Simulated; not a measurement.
## Run report: CaF2, single-point calculation (part 1 of 2)

The run: single-point calculation of CaF2 (slab, 36 atoms in the cell). Method and program: DFT PBE+D3(BJ), scalar-relativistic, plane waves, PAW, no spin polarisation.

The structure derives from an entry of the Crystallography Open Database. It belongs to a series of runs on one base structure; here: the slab at its places in the relaxed adsorbed structure. Figures and captions count atoms from 1; the log counts them from 0 in places.

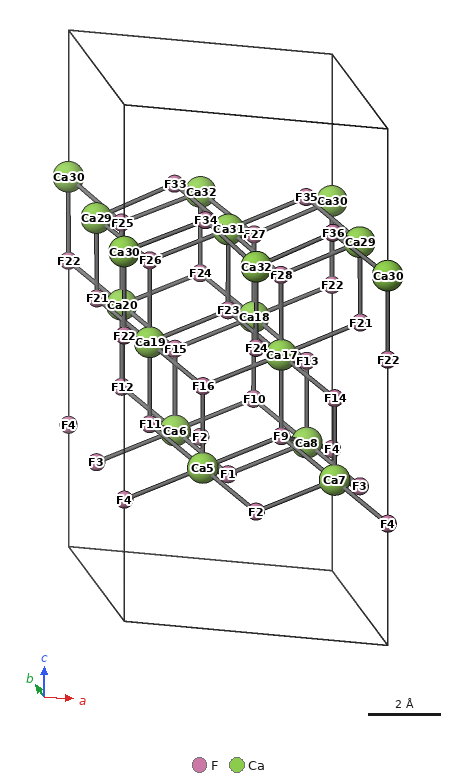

The structure (ball-and-stick view of the cell of the calculation, with the vacuum cut short, seen slightly off an axis; atoms are numbered from 1 in the order of the input). An atom can appear more than once, as a periodic image.

### Summary

- outcome: converged
- electrons treated: 288
- free energy: −41279.6574 eV
- vacuum level above the Fermi level, top face: 4.82 eV
- vacuum level above the Fermi level, bottom face: 4.59 eV
- Fermi energy: −0.797 eV
- gap on the k-point mesh: 6.58 eV
- vacuum level above the Fermi level (upper face): 4.82 eV
- largest force (length of the vector): 0.330 eV/Å
- hardware: 4 threads of Arm Neoverse V2, 24 GiB of memory available, shared host
- wall time: 62 s (CPU time 4 min)
- peak memory: 4.6 GiB

### Input file
```yaml
crystal:
  lattice:
    - [7.7347822761, 0.0, 0.0]
    - [-3.867391138, 6.6985179438, 0.0]
    - [0.0, 0.0, 27.7102791033]
  atoms:
    - { symbol: F, position: [0.5, 0.5, 0.288701531] }
    - { symbol: F, position: [0.5, 0.0, 0.288701531] }
    - { symbol: F, position: [0.0, 0.5, 0.288701531] }
    - { symbol: F, position: [0.0, 0.0, 0.288701531] }
    - { symbol: Ca, position: [0.3333333333, 0.1666666667, 0.3171901617] }
    - { symbol: Ca, position: [0.3333333333, 0.6666666667, 0.3171901617] }
    - { symbol: Ca, position: [0.8333333333, 0.1666666667, 0.3171901617] }
    - { symbol: Ca, position: [0.8333333333, 0.6666666667, 0.3171901617] }
    - { symbol: F, position: [0.6666666667, 0.3333333333, 0.3456787925] }
    - { symbol: F, position: [0.6666666667, 0.8333333333, 0.3456787925] }
    - { symbol: F, position: [0.1666666667, 0.3333333333, 0.3456787925] }
    - { symbol: F, position: [0.1666666667, 0.8333333333, 0.3456787925] }
    - { symbol: F, position: [0.8333333333, 0.6666666667, 0.4026560541] }
    - { symbol: F, position: [0.8333333333, 0.1666666667, 0.4026560541] }
    - { symbol: F, position: [0.3333333333, 0.6666666667, 0.4026560541] }
    - { symbol: F, position: [0.3333333333, 0.1666666667, 0.4026560541] }
    - { symbol: Ca, position: [0.6663640566, 0.3332343451, 0.4307293634] }
    - { symbol: Ca, position: [0.6676060311, 0.8338558237, 0.4314000677] }
    - { symbol: Ca, position: [0.1663250517, 0.3322628127, 0.4313666819] }
    - { symbol: Ca, position: [0.166334579, 0.8341381867, 0.431366657] }
    - { symbol: F, position: [0.0020004339, 0.5010275478, 0.4598657686] }
    - { symbol: F, position: [-0.0005451053, -0.0001752152, 0.4601893892] }
    - { symbol: F, position: [0.4991708112, 0.5017233236, 0.459930207] }
    - { symbol: F, position: [0.4992034979, -0.0023308804, 0.4599560183] }
    - { symbol: F, position: [0.1662103345, 0.8362534291, 0.5170922845] }
    - { symbol: F, position: [0.1664545549, 0.330301434, 0.5171148416] }
    - { symbol: F, position: [0.669116818, 0.8346687954, 0.5175115192] }
    - { symbol: F, position: [0.664571724, 0.3326358743, 0.5142680538] }
    - { symbol: Ca, position: [-0.000624739, 0.4999583005, 0.5438891438] }
    - { symbol: Ca, position: [-0.0008608733, -0.0002804831, 0.5479503053] }
    - { symbol: Ca, position: [0.5007859814, 0.4997171206, 0.5446046283] }
    - { symbol: Ca, position: [0.5009942868, 0.0015235997, 0.544628546] }
    - { symbol: F, position: [0.3316646302, 0.6660862255, 0.5751604795] }
    - { symbol: F, position: [0.3442777602, 0.1719396228, 0.5759449403] }
    - { symbol: F, position: [0.828345433, 0.6529692262, 0.5747484581] }
    - { symbol: F, position: [0.828754964, 0.1763777997, 0.5746008763] }
basis:
  ecutwfc: 420
kpoints:
  mp_grid: { grid: [3, 3, 1] }
hamiltonian:
  xc: pbe
  dispersion: d3bj
scf:
  occupations: { method: gaussian, width: 0.05 }
output:
  forces: true
  eigenvalues: true
  write_density: true
  volumetric_format: npy
efield:
  axis: 3
  dipole_correction: true
  ramp_width: 0.04
```

Command:
```bash
dft run input.yaml --threads 4 --pin off --max-ram 10240MiB --backend cpu --events-out ev --progress --plain --runs-dir out
```

### The program's output
```
Engine: dft, aarch64-unknown-linux-gnu
Pseudopotentials: kind: paw
Pseudopotential: F, paw, valence charge 7, recommended cutoff 420 eV (normal), F.paw
Pseudopotential: Ca, paw, valence charge 10, recommended cutoff 420 eV (normal), Ca.paw
Functional definition: PBE
  parameter kappa = 0.804
  parameter beta = 0.06672455060314922
  exchange = pbe_x(kappa = kappa, mu = beta*pi^2/3)
  correlation = pbe_c(beta = beta)
Crystal: 36 atoms, lattice volume = 1435.713 Å³
Basis set: ecut = 420 eV, 28059 PW (Γ), exchange–correlation on 108×108×384 points (8 copies of the dense FFT grid, shifted against one another)
Bands: 180, of which v1, the nominal top of the filled ones, is band 144 counted from 1 (143 counted from 0)
Symmetry: 1 space group operations
Space group: P1 (ITA 1), of the structure as read, at distance tolerance 1.1e-4 Å
k-points: 5 of 9 (time reversal used)
Non-local potential: F, projectors of the file, l = 0: 2, l = 1: 2, l = 2: 1
Non-local potential: Ca, projectors of the file, l = 0: 3, l = 1: 2, l = 2: 2
PAW form: soft (Blöchl's): semilocal exchange-correlation on the pseudo side does not see the compensation charge
PAW one-centre angular grid: F, 110 points (default); XC on 64 Gauss nodes
PAW one-centre angular grid: Ca, 110 points (default); XC on 64 Gauss nodes
Initial density: superposition of atomic densities (neutral atoms: chi_scale 0, normalization atom), corrected by the library's trained network
Initial wavefunctions: pseudopotential atomic-orbital guess
Functional: x = pbe(κ = 0.804, μ = 0.2195149727645171), c = pbe(β = 0.06672455060314922)
SCF iter   1: F=—  HF=-41279.653044 eV  |F-HF|=—  |Δ(HF+E_count)|=         —  Δρ=6.52e-4  dr2=8.72e-3  ethr=1.77e-3  p=-0.050 e·Å  D=-6.30e-3 V/Å  ΔV_dip=0.17 eV  dr2_dipole=6.73e-5  V_vac-E_F(+/−)=4.72/4.54 eV  ⟨swp⟩=16.6  Hψ=6242  notcnv=0  defer=49
efield: sawtooth ramp at fractional position 0.9123 (placed from the atoms, in the widest stretch of the axis that holds none; the zero of the levels goes with the place), width 0.0400; the density the first Hamiltonian is built on has a dipole p = -0.050 e·Å; the dipole correction subtracts the counter field D = -6.30e-3 V/Å, which shifts the + side's vacuum level by +0.17 eV against the − side's; the planar-averaged density in the ramp window peaks in size at 8.5e-7 e/Å³
preconditioner: auto → Resta (q_TF=auto, 2.087 Å⁻¹)  ε∞=1.8  [insulator: Δε(μ)=6.561 eV  Ē_g=17.560 eV  σ=0.050 eV  W_gap=1.00  n_scr=240 (ndim 8)  ℏωp=15.9 eV  f_vac=0.644  D(μ)=0.00/eV (n_scr^D=0)  ε∞_Penn≈1.8  vacuum switching on, ρ_ref=2.2e-2 e/Å³]
SCF iter   2: F=—  HF=-41279.656414 eV  |F-HF|=—  |Δ(HF+E_count)|=   3.37e-3  Δρ=4.57e-4  dr2=2.34e-3  ethr=3.03e-6  p=-0.060 e·Å  D=-7.61e-3 V/Å  ΔV_dip=0.21 eV  dr2_dipole=4.57e-6  V_vac-E_F(+/−)=4.77/4.56 eV  ⟨swp⟩=2.0  Hψ=1780  notcnv=0  defer=136
SCF iter   3: F=—  HF=-41279.656799 eV  |F-HF|=—  |Δ(HF+E_count)|=   3.85e-4  Δρ=1.68e-4  dr2=4.22e-4  ethr=8.14e-7  p=-0.063 e·Å  D=-7.95e-3 V/Å  ΔV_dip=0.22 eV  dr2_dipole=1.08e-6  V_vac-E_F(+/−)=4.80/4.58 eV  ⟨swp⟩=2.0  Hψ=1405  notcnv=0  defer=136
SCF iter   4: F=—  HF=-41279.657161 eV  |F-HF|=—  |Δ(HF+E_count)|=   3.62e-4  Δρ=5.17e-5  dr2=2.61e-5  ethr=1.47e-7  p=-0.065 e·Å  D=-8.25e-3 V/Å  ΔV_dip=0.23 eV  dr2_dipole=2.09e-10  V_vac-E_F(+/−)=4.82/4.59 eV  ⟨swp⟩=2.0  Hψ=1108  notcnv=0  defer=136
SCF iter   5: F=—  HF=-41279.657395 eV  |F-HF|=—  |Δ(HF+E_count)|=   2.35e-4  Δρ=2.83e-5  dr2=6.67e-6  ethr=9.05e-9  p=-0.066 e·Å  D=-8.27e-3 V/Å  ΔV_dip=0.23 eV  dr2_dipole=1.38e-9  V_vac-E_F(+/−)=4.82/4.59 eV  ⟨swp⟩=2.0  Hψ=1593  notcnv=0  defer=144
SCF iter   6: F=—  HF=-41279.657394 eV  |F-HF|=—  |Δ(HF+E_count)|=   9.71e-7  Δρ=9.30e-6  dr2=6.76e-7  ethr=2.32e-9  p=-0.066 e·Å  D=-8.27e-3 V/Å  ΔV_dip=0.23 eV  dr2_dipole=1.14e-9  V_vac-E_F(+/−)=4.82/4.59 eV  ⟨swp⟩=2.0  Hψ=1358  notcnv=0  defer=155
SCF iter   7: F=-41279.657395 eV  HF=-41279.657395 eV  |F-HF|=5.42e-8  |Δ(HF+E_count)|=   9.40e-7  Δρ=1.57e-6  dr2=2.28e-8  ethr=3.47e-11  p=-0.066 e·Å  D=-8.26e-3 V/Å  ΔV_dip=0.23 eV  dr2_dipole=2.56e-12  V_vac-E_F(+/−)=4.82/4.59 eV  ⟨swp⟩=23.4  Hψ=6670  notcnv=0
SCF 1 converged in 7 iterations: F = -41279.657395 eV  dr2 = 2.28e-8
  greatest PAW one-centre occupation: 0.995 electrons in one spin orbital (limit 2), on the Ca atom at site 16 (counted from 0), in its partial waves of l = 0
```

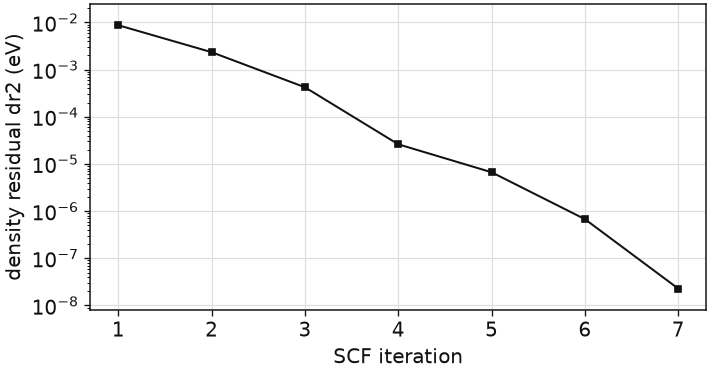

Convergence of the self-consistent field: density residual dr2 against the SCF iteration. The residual falls at every step.

```
SCF converged after 7 iterations
Free energy (F): -41279.657395 eV
Harris-Foulkes:  -41279.657395 eV  (|F-HF|=5.42e-8)
Internal energy: -41279.657395 eV  (E = F + TS)
E sigma→0 (E₀):  -41279.657395 eV
Fermi energy:    -0.797111 eV
Dipole field:    D = -0.008258 V/Å  (p = -0.065521 e·Å, saw-weighted, corrected)
Work function:   Φ+ = 4.8196 eV   Φ− = 4.5907 eV
Levels:          The Fermi level and band energies are counted from a zero that moves with the ramp; work functions are not
--- Per-component energies (eV) ---
  E_band       = -4386.823974
  E_kinetic    = 8309.828294
  E_local      = -317708.979017  (includes V_loc(G=0)·N_el)
  E_nonlocal   = 2519.621153
  E_hartree    = 154693.959104
  E_xc         = -3583.201757
  E_vxc        = -4535.783556  (∫ρ·V_xc dr)
  E_paw        = -15112.493107  (= ΣΔE_a)
  E_vpaw       = -2359.399936  (= ΣTr[D̂ρ^β])
  E_aug_tail   = 0.049230  (compensation charges beyond the density's cutoff)
  E_efield     = 0.000271  (sawtooth field / dipole correction)
  E_vefield    = -0.063630  (∫n·V_field dr)
  E_ewald      = 129605.857978
  E_disp       = -4.299544  (pairwise vdW)
  E_smearing   = -0.000000  (= −TS)
  E_closure    = 0.000000  (closes the sum)
  Σ components = -41279.657395   (vs F -41279.657395, Δ=0.00e0)
--- Forces (eV/Å), atoms counted from 1 ---
  atom   1  F      0.00538170    -0.00400567    -0.12622036
  atom   2  F     -0.00079141     0.00665936    -0.12619924
  atom   3  F     -0.00538313    -0.00309234    -0.12641898
  atom   4  F      0.00078900     0.00044378    -0.12662156
  atom   5  Ca    -0.01094039    -0.00622197     0.09136856
  atom   6  Ca     0.00049339     0.00022530     0.13766118
  atom   7  Ca     0.01088679    -0.00678354     0.09969536
  atom   8  Ca    -0.00052839     0.01286344     0.09966407
  atom   9  F     -0.00270766    -0.00140998     0.04853939
  atom  10  F      0.00989282     0.00589323     0.08272864
  atom  11  F      0.00251807    -0.01297952     0.08151137
  atom  12  F     -0.01006333     0.00886766     0.08154345
  atom  13  F      0.00315982    -0.00616568    -0.05105477
  atom  14  F     -0.00623877     0.00783005    -0.05168702
  atom  15  F     -0.00619810    -0.00069206    -0.07434692
  atom  16  F      0.00400865     0.00329393    -0.04621773
  atom  17  Ca    -0.00034726     0.00016777     0.01615861
  atom  18  Ca    -0.02179788    -0.01283354    -0.01227025
  atom  19  Ca     0.00039099     0.02523807    -0.00434423
  atom  20  Ca     0.02134477    -0.01227710    -0.00415643
  atom  21  F      0.00240164     0.00101484    -0.02027173
  atom  22  F     -0.00249058    -0.00209377     0.08898450
  atom  23  F     -0.00195485     0.00360731    -0.01667802
  atom  24  F      0.00261724    -0.00378640    -0.01606684
  atom  25  F     -0.06730818     0.03080388    -0.01775958
  atom  26  F     -0.00909777    -0.07436592    -0.01797726
  atom  27  F      0.06937779     0.04154345     0.00620813
  atom  28  F      0.00861834     0.00229285    -0.02177870
  atom  29  Ca     0.02521439     0.01830732     0.15919763
  atom  30  Ca     0.06491577     0.03472471    -0.26429596
  atom  31  Ca    -0.02835134    -0.05042786     0.11426947
  atom  32  Ca    -0.06295950    -0.00433724     0.10791076
  atom  33  F      0.03729452     0.02037284    -0.11000731
  atom  34  F     -0.21872481    -0.11714489    -0.03631714
  atom  35  F     -0.05620999     0.31504845     0.02283195
  atom  36  F      0.24278670    -0.22058143     0.03221641
  max |Σ_I F_I| component: 2.01e-4 eV/Å
--- Band table (eV; the first three rows and the last of 5) ---
  k-point 0: bands = ["-40.7957", "-40.4969", "-40.4796", "-40.4775", "-40.4633", "-40.3690", "-40.3578", "-40.3022", "-40.2933", "-40.2787", "-40.2745", "-40.2603", "-24.4425", "-24.4252", "-24.3904", "-24.2640", "-24.2338", "-24.1768", "-24.1729", "-24.1652", "-24.1510", "-24.1423", "-24.0883", "-23.8843", "-23.8618", "-23.7968", "-23.7030", "-23.5492", "-23.3451", "-23.3414", "-23.3385", "-23.2843", "-23.2558", "-23.2177", "-23.1798", "-23.0461", "-21.7760", "-21.6590", "-21.6585", "-21.5261",
      "-21.5243", "-21.4988", "-21.4739", "-21.4697", "-21.4685", "-21.4204", "-21.4201", "-21.3794", "-21.3579", "-21.3538", "-21.3283", "-21.3257", "-21.3171", "-21.3169", "-21.3087", "-21.2910", "-21.2672", "-21.2661", "-21.2431", "-21.2411", "-21.2192", "-21.1832", "-20.8931", "-20.8494", "-20.8478", "-20.8425", "-20.8370", "-20.8173", "-20.7753", "-20.6989", "-20.6932", "-20.6670", "-6.7088", "-6.7032", "-6.7017", "-6.2096", "-6.2092", "-6.1550", "-6.1208", "-6.1141",
      "-6.1130", "-5.9280", "-5.9225", "-5.9016", "-5.8652", "-5.8609", "-5.8593", "-5.8318", "-5.8271", "-5.8215", "-5.8097", "-5.8056", "-5.7888", "-5.7832", "-5.7800", "-5.7141", "-5.6332", "-5.6307", "-5.5903", "-5.5660", "-5.5636", "-5.3538", "-5.2727", "-5.2681", "-5.2670", "-5.0284", "-5.0197", "-5.0167", "-4.9380", "-4.9372", "-4.9264", "-4.8932", "-4.8705", "-4.8504", "-4.8483", "-4.8350", "-4.8342", "-4.7769", "-4.7697", "-4.7581",
      "-4.7015", "-4.6609", "-4.6604", "-4.6268", "-4.5585", "-4.5450", "-4.5447", "-4.4799", "-4.4632", "-4.4598", "-4.4356", "-4.4288", "-4.4200", "-4.4062", "-4.4035", "-4.3566", "-4.3142", "-4.3118", "-4.2299", "-4.2220", "-4.2039", "-4.1494", "-4.1265", "-4.0860", "2.4918", "2.7086", "3.7676", "3.9335", "3.9372", "3.9603", "4.0789", "4.1294", "4.1433", "4.2222", "4.3315", "4.4897", "4.5289", "4.5368", "4.7091", "4.7708",
      "4.7709", "4.8292", "4.8313", "4.8321", "4.8694", "4.8710", "4.9374", "4.9661", "5.0386", "5.0415", "5.0743", "5.1008", "5.1379", "5.1440", "5.1468", "5.2881", "5.2894", "5.3094", "5.3216", "5.3380"]
```
